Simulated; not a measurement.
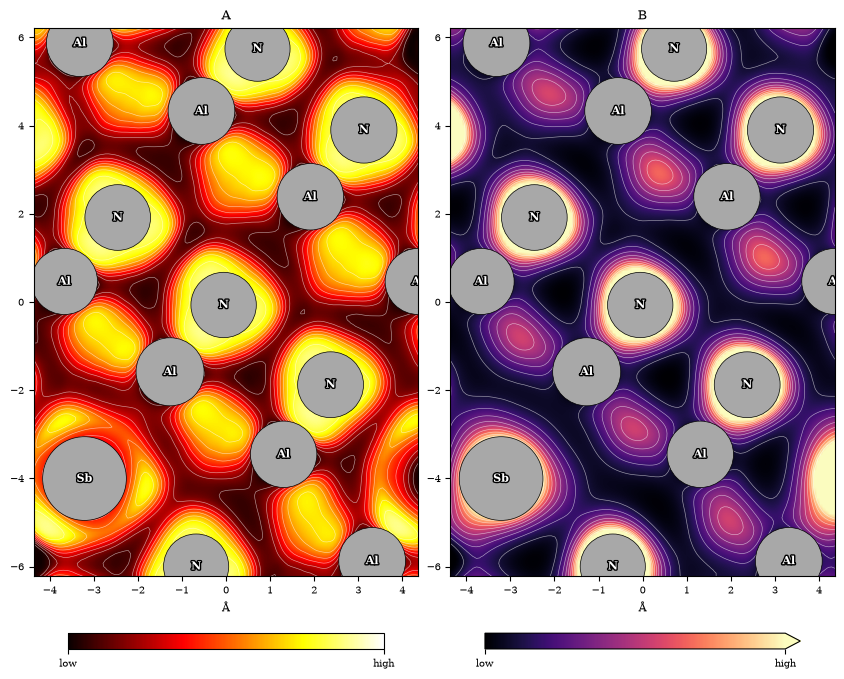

Al24SbN23 (cell with a defect): 2 fields on the (101̄) plane of the calculation cell, with unlabelled colour scales. Grey discs cover the atomic cores.

All numbers below come from DFT PBE, scalar-relativistic, plane waves, PAW.

### Match the panels to the quantities (electron localisation function and valence pseudo-density).

Panel A: electron localisation function. Panel B: valence pseudo-density. From the grid: Al–N (1.90 Å): ρ at the midpoint is about 0.67 e/Å³; the ELF peaks at about 0.90 between the atoms (a shared but strongly polarised pair). Al–N (1.94 Å): ρ is about 0.62 e/Å³ halfway; the ELF peaks at about 0.90 between the atoms.

A run of the PBE relaxation behind this (48 atoms in its input) took 62 s on 4 threads of Arm Neoverse V2, with a peak memory of 1.1 GiB. The host was shared, so the time is rough. The program was a development build.
